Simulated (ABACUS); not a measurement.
# Electronic-structure run of Pd (part 1 of 2)

Pd (Fm-3m, 1 atom in the cell), computed with Kohn-Sham DFT of a periodic cell, TASK, SG15 ONCV 1.2 PBE, no spin polarisation (ABACUS 3.10.1).

The structure derives from an entry of the Crystallography Open Database.

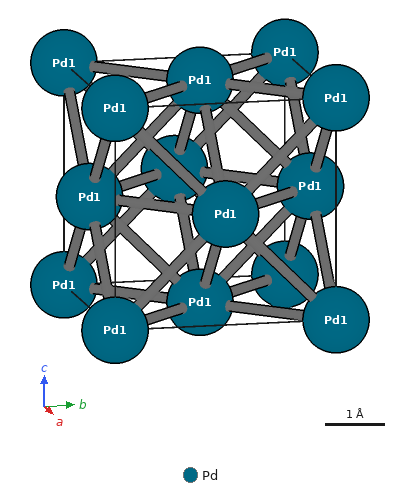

Figure 1. The structure as given in the input (ball-and-stick view of the cell 4 times as large as that of the calculation, set on its symmetry axes, seen slightly off an axis; atoms are numbered from 1 in the order of the input). Near neighbours in the crystal (not all of them lie inside the picture): Pd has 12 Pd at 2.75 Å.

**Summary**

```csv
quantity,value
outcome,converged
space group (tolerance 0.01 Å),Fm-3m (225)
electrons treated,18
free energy,−3417.5373 eV
Fermi energy of the self-consistent step,23.796 eV
gap on the k-point mesh,none (metallic)
pressure,505.11 GPa
largest force (length of the vector),under 0.001 eV/Å
hardware,"4 threads of Intel Xeon (Sapphire Rapids), 16 GiB of memory available, shared host"
```

**Notes**

The cell is under a pressure of 505 GPa at this level, so it is not at its volume of zero pressure.

**Input**
```
INPUT_PARAMETERS
suffix              Pd
calculation         scf
basis_type          pw
pseudo_dir          ./
symmetry            1
dft_functional      MGGA_X_TASK+LDA_C_PW
ecutwfc             95
pseudo_rcut         10
nspin               1
nbands              19
ks_solver           dav
smearing_method     fd
smearing_sigma      0.00367493
scf_thr             1e-08
scf_nmax            100
mixing_type         broyden
mixing_beta         0.7
cal_force           1
cal_stress          1
mixing_tau          1
out_chg             1
kpar                4
```

**File STRU**
```
ATOMIC_SPECIES
Pd 106.4200 Pd_ONCV_PBE-1.2.upf

LATTICE_CONSTANT
1.8897261246

LATTICE_VECTORS
0.0000000000 1.9465000000 1.9465000000
1.9465000000 0.0000000000 1.9465000000
1.9465000000 1.9465000000 0.0000000000

ATOMIC_POSITIONS
Direct

Pd
0.0
1
0.0000000000 0.0000000000 0.0000000000 1 1 1
```

**File KPT**
```
K_POINTS
0
Gamma
8 8 8 0 0 0
```

Run as:
```bash
OMP_NUM_THREADS=1 mpirun -np 4 abacus > log
```

**What the program printed**
```
ABACUS v3.10.1

               Atomic-orbital Based Ab-initio Computation at UStc

 ------------------------------------------------------------------------------------

 READING GENERAL INFORMATION
                           global_out_dir = OUT.Pd/
                           global_in_card = INPUT
                               pseudo_dir = ./
                              orbital_dir =
                                    DSIZE = 4
                                    GSIZE = 1

 READING UNITCELL INFORMATION
                                    ntype = 1
                  lattice constant (Bohr) = 1.88973
              lattice constant (Angstrom) = 1

 READING ATOM TYPE 1
                               atom label = Pd
                      L=0, number of zeta = 1
                      L=1, number of zeta = 1
                      L=2, number of zeta = 1
             number of atom for this type = 1

                        TOTAL ATOM NUMBER = 1
DIRECT COORDINATES
    atom                   x                   y                   z     mag                  vx                  vy                  vz
taud_Pd1            0.0000000000        0.0000000000        0.0000000000  0.0000        0.0000000000        0.0000000000        0.0000000000

                          Volume (Bohr^3) = 99.5382
                             Volume (A^3) = 14.75

 Lattice vectors: (Cartesian coordinate: in unit of a_0)
                   +0             +1.9465             +1.9465
              +1.9465                  +0             +1.9465
              +1.9465             +1.9465                  +0
 Reciprocal vectors: (Cartesian coordinate: in unit of 2 pi/a_0)
            -0.256871           +0.256871           +0.256871
            +0.256871           -0.256871           +0.256871
            +0.256871           +0.256871           -0.256871
 The esolver type has been set to : ksdft_pw

                PAO radial cut off (Bohr) = 10

 Read in pseudopotential file is Pd_ONCV_PBE-1.2.upf
                     pseudopotential type = NC
          exchange-correlation functional = PBE
                 nonlocal core correction = 0
                        valence electrons = 18
                                     lmax = 2
                           number of zeta = 0
                     number of projectors = 6
                           L of projector = 0
                           L of projector = 0
                           L of projector = 1
                           L of projector = 1
                           L of projector = 2
                           L of projector = 2
 XC functional updated to : MGGA_X_TASK+LDA_C_PW
          exchange-correlation functional = MGGA_X_TASK+LDA_C_PW
     initial pseudo atomic orbital number = 0

 SETUP THE ELECTRONS NUMBER
            electron number of element Pd = 18
      total electron number of element Pd = 18
            AUTOSET number of electrons:  = 18
                           occupied bands = 9
                                   NBANDS = 19
                                   NLOCAL = 9

%%%%%%%%%%%%%%%%%%%%%%%%%%%%%%%%%%%%%%%%%%%%%%%%%%%%%%%%%%%%%%%%%%%%%%%%%%%%%%%%%%%%%%%%%%%%%%%%%%%%%%%%%%
 Warning: the number of valence electrons in pseudopotential > 10 for Pd: [Kr] 4d10
 Pseudopotentials with additional electrons can yield (more) accurate outcomes, but may be less efficient.
 If you're confident that your chosen pseudopotential is appropriate, you can safely ignore this warning.
%%%%%%%%%%%%%%%%%%%%%%%%%%%%%%%%%%%%%%%%%%%%%%%%%%%%%%%%%%%%%%%%%%%%%%%%%%%%%%%%%%%%%%%%%%%%%%%%%%%%%%%%%%

 SETUP THE PLANE WAVE BASIS
 energy cutoff for charge/potential (unit:Ry) = 380
            fft grid for charge/potential = [ 36, 36, 36 ]
                        fft grid division = [ 1, 1, 1 ]
        big fft grid for charge/potential = [ 36, 36, 36 ]
                                     nbxx = 46656
                                     nrxx = 46656

 SETUP PLANE WAVES FOR CHARGE/POTENTIAL
                    number of plane waves = 12387
                         number of sticks = 703

 PARALLEL PW FOR CHARGE/POTENTIAL
     PROC   COLUMNS(POT)             PW
        1            703          12387
 --------------- sum -------------------
        1            703          12387
                            number of |g| = 175
                                  max |g| = 34.3111
                                  min |g| = 0

----------- Double Check Mixing Parameters Begin ------------
mixing_type: broyden
mixing_beta: 0.7
mixing_gg0: 1
mixing_gg0_min: 0.1
mixing_ndim: 8
----------- Double Check Mixing Parameters End ------------

 LATTICE VECTORS: (CARTESIAN COORDINATE: IN UNIT OF A0)
                   +0             +1.9465             +1.9465
              +1.9465                  +0             +1.9465
              +1.9465             +1.9465                  +0
                       right hand lattice = 1
                                   NORM_A = 2.75277
                                   NORM_B = 2.75277
                                   NORM_C = 2.75277
                           ALPHA (DEGREE) = 60
                           BETA  (DEGREE) = 60
                           GAMMA (DEGREE) = 60

 The lattice vectors have been changed (STRU_SIMPLE.cif)

(for optimal symmetric configuration:)
                             BRAVAIS TYPE = 3
                     BRAVAIS LATTICE NAME = 03. Cubic F (face-centered)
                                    ibrav = 3
                                    IBRAV = 3
                                  BRAVAIS = FACE CENTERED CUBIC
                       LATTICE CONSTANT A = 3.893
Original cell was already a primitive cell.
                        ROTATION MATRICES = 48
              PURE POINT GROUP OPERATIONS = 48
                   SPACE GROUP OPERATIONS = 48
                              POINT GROUP = O_h
               POINT GROUP IN SPACE GROUP = O_h

 SETUP K-POINTS
                                    nspin = 1
                   Input type of k points = Monkhorst-Pack(Gamma)
                                   nkstot = 512
                       right hand lattice = 1
(for reciprocal lattice: )
                             BRAVAIS TYPE = 2
                     BRAVAIS LATTICE NAME = 02. Cubic I (body-centered)
                                    ibrav = 2
                       right hand lattice = 1
(for k-lattice: )
                             BRAVAIS TYPE = 2
                     BRAVAIS LATTICE NAME = 02. Cubic I (body-centered)
                                    ibrav = 2
                       right hand lattice = 1
                        ROTATION MATRICES = 48
                               nkstot_ibz = 29
K-POINTS REDUCTION ACCORDING TO SYMMETRY
     IBZ    DIRECT_X    DIRECT_Y    DIRECT_Z  WEIGHT  ibz2bz
       1  0.00000000  0.00000000  0.00000000  0.0020       0
       2  0.12500000  0.12500000  0.12500000  0.0156       1
       3  0.25000000  0.25000000  0.25000000  0.0156       2
       4  0.37500000  0.37500000  0.37500000  0.0156       3
       5  0.50000000  0.50000000  0.50000000  0.0078       4
       6  0.12500000  0.12500000  0.00000000  0.0117       9
       7  0.25000000  0.25000000  0.12500000  0.0469      10
       8  0.37500000  0.37500000  0.25000000  0.0469      11
       9  0.50000000  0.50000000  0.37500000  0.0469      12
      10  0.50000000  0.37500000  0.37500000  0.0469      13
      11  0.37500000  0.25000000  0.25000000  0.0469      14
      12  0.12500000  0.12500000  0.25000000  0.0234      15
      13  0.25000000  0.25000000  0.00000000  0.0117      18
      14  0.37500000  0.37500000  0.12500000  0.0469      19
      15  0.50000000  0.50000000  0.25000000  0.0469      20
      16 -0.37500000  0.37500000  0.37500000  0.0469      21
      17  0.50000000  0.25000000  0.25000000  0.0234      22
      18  0.37500000  0.37500000  0.00000000  0.0117      27
      19  0.50000000  0.50000000  0.12500000  0.0469      28
      20 -0.25000000  0.37500000  0.37500000  0.0234      29
      21  0.50000000  0.50000000  0.00000000  0.0059      36
      22  0.37500000  0.25000000  0.12500000  0.0469      83
      23  0.50000000  0.37500000  0.25000000  0.0938      84
      24  0.50000000  0.37500000 -0.37500000  0.0469      85
      25  0.50000000  0.37500000  0.12500000  0.0469      92
      26  0.50000000  0.37500000 -0.25000000  0.0938      93
      27 -0.37500000  0.37500000  0.25000000  0.0469      94
      28 -0.12500000  0.50000000  0.37500000  0.0234     101
      29  0.50000000  0.25000000 -0.25000000  0.0117     166

                               nkstot now = 29
[... K-POINTS DIRECT COORDINATES: 29 rows ...]

           k-point number in this process = 8
       minimum distributed K point number = 7
[... stars of the k points ...]

[... K-POINTS CARTESIAN COORDINATES: 8 rows ...]

[... K-POINTS DIRECT COORDINATES: 8 rows ...]

 SETUP PLANE WAVES FOR WAVE FUNCTIONS
     energy cutoff for wavefunc (unit:Ry) = 95
              fft grid for wave functions = [ 36, 36, 36 ]
                    number of plane waves = 1917
                         number of sticks = 199

 PARALLEL PW FOR WAVE FUNCTIONS
     PROC   COLUMNS(POT)             PW
        1            199           1917
 --------------- sum -------------------
        1            199           1917

 SETUP NONLOCAL PSEUDOPOTENTIALS IN PLANE WAVE BASIS
 Pd non-local projectors:
 projector 1 L=0
 projector 2 L=0
 projector 3 L=1
 projector 4 L=1
 projector 5 L=2
 projector 6 L=2
      TOTAL NUMBER OF NONLOCAL PROJECTORS = 18

 Init Non-Local PseudoPotential table :
 Init Non-Local-Pseudopotential done.

                                     npwx = 1563

 -------------------------------------------
 SELF-CONSISTENT
 -------------------------------------------
                                 init_chg = atomic

 PW ALGORITHM --------------- ION=   1  ELEC=   1--------------------------------
 Notice: Threshold on eigenvalues was too large.
 hsover_error=0.18 > DRHO=0.0810514
 Origin diag ethr = 0.01
 New diag ethr = 0.000450285

 Density error is 0.0724923774137
                          Error Threshold = 0.00045028531136
----------------------------------------------------------
     Energy           Rydberg                 eV
----------------------------------------------------------
 E_KohnSham     -250.7746546588      -3411.9642173426
 E_Harris       -253.5887936106      -3450.2525420498
 E_Fermi        1.7642917544         24.0044207936
----------------------------------------------------------

 PW ALGORITHM --------------- ION=   1  ELEC=   2--------------------------------

 Density error is 0.0357384905973
                          Error Threshold = 0.000402735430076
----------------------------------------------------------
     Energy           Rydberg                 eV
----------------------------------------------------------
 E_KohnSham     -251.0241254329      -3415.3584413540
 E_Harris       -248.2883639368      -3378.1364966381
 E_Fermi        1.7196424466         23.3969357959
----------------------------------------------------------
```
